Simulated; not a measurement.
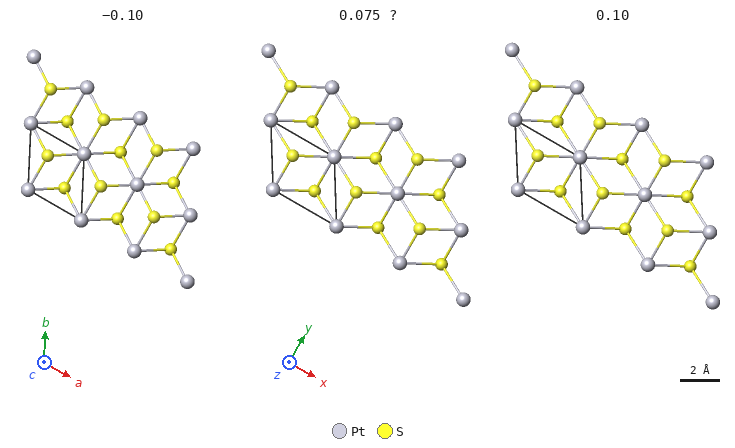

A scan of a crystal of PtS2 (P-3m1): the cell is strained along x alone, with the atoms kept at their fractional coordinates. x, y and z are the Cartesian axes of the input. The picture is a ball-and-stick view of the cell of the calculation, repeated 3 × 2 × 2 with one cell outlined, seen along the c axis.

Theory: DFT PBE, scalar-relativistic, plane waves, PAW. (plane-wave cutoff 420 eV; k-point mesh 12 × 12 × 8; occupations gaussian; smearing width 0.05 eV; no spin polarisation). Energies (free energies at the smearing named) are counted from the cell as listed in its source, which wasn't relaxed.

| strain | ΔE (meV/atom) |
| --- | --- |
| −0.1000 | 233.7 |
| −0.0750 | 132.9 |
| −0.0500 | 63.0 |
| −0.0250 | 19.9 |
| 0.0000 | 0.0 |
| 0.0250 | 0.0 |
| 0.0500 | 16.8 |
| 0.0750 | ? |
| 0.0875 | 68.0 |
| 0.1000 | 90.7 |

Question: One row is withheld. What is its energy?

Answer: A straight line between the two neighbours gives 50.9 meV/atom. A cubic through the four nearest rows (0.0250, 0.0500, 0.0875, 0.1000) gives, with Lagrange weights, (−0.0667)(0.0) + (0.3333)(16.8) + (1.0667)(68.0) + (−0.3333)(90.7) = 47.9 meV/atom. The calculation gives 47.9 meV/atom, so the cubic is right to the digits shown and the straight line 3.0 meV/atom too high, as the curve bends upwards here.

The whole profile:

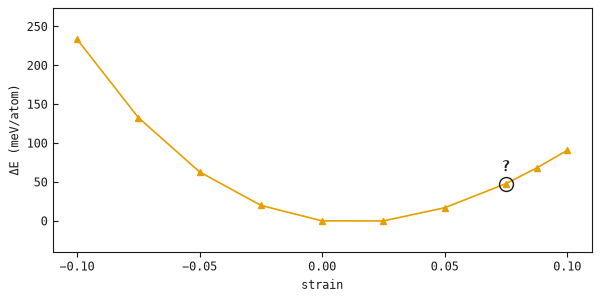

Limits of the set-up: without a dispersion correction the spacing of layers or molecules that only dispersion holds together is unreliable.

Time and hardware: 10 of the runs behind this (PBE single point; inputs of 3 atoms) needed 4.3 to 18 s of wall time each (median 13 s), on one thread of AMD EPYC 7R43 (Zen 3) or Intel Xeon 6975P-C (Granite Rapids). Launch command: `dft run input.yaml --threads 1 --pin off --max-ram 2560MiB --backend cpu --events-out ev --progress --plain --runs-dir out`. The hosts were shared, and the program was a development build.
